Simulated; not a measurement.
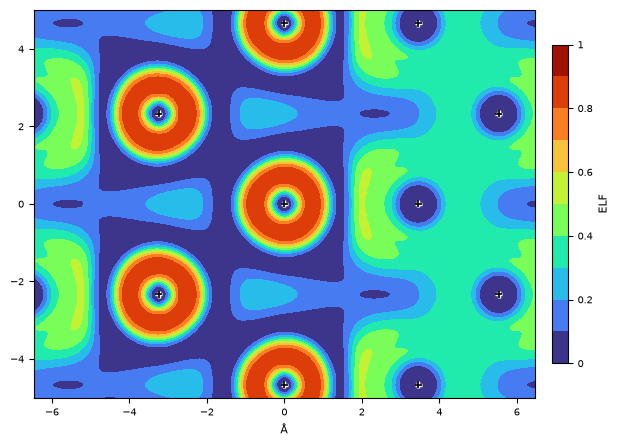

The ELF on a plane through atoms (crosses mark nuclei in the plane).

The calculation used DFT r2SCAN, scalar-relativistic, plane waves, PAW.

Candidates:
A. SrPb, a = 5.12 Å, b = 12.24 Å, c = 4.67 Å, α = 90.00°, β = 90.00°, γ = 90.00°. Space group Cmcm; started from the database_63 prototype, which need not be the ambient phase.
B. Si, a = 3.83 Å, b = 3.83 Å, c = 6.34 Å, α = 90.00°, β = 90.00°, γ = 120.00°. Space group P6₃/mmc; a structure from a database of computed crystals, not necessarily the ambient phase.

Question: Which candidate gave the map?

Answer: Candidate A: SrPb on the (100) plane of the conventional cell, which holds Sr and Pb. Pb–Pb (3.12 Å): the ELF is about 0.40 at the midpoint. Sr–Pb (3.46 Å): the ELF peaks at about 0.50 in the valence shell of Pb, 1.5 Å from its nucleus, and drops to about 0.05 between the two atoms: no shared electron pair shows on this line.

Of two timed runs behind this (r2SCAN cell relaxation; inputs of 4 atoms), the shorter took 60 s of wall time and the longer 19 min, on one thread of AMD EPYC (Zen 3). The hosts were shared with other jobs. The program was a development build.
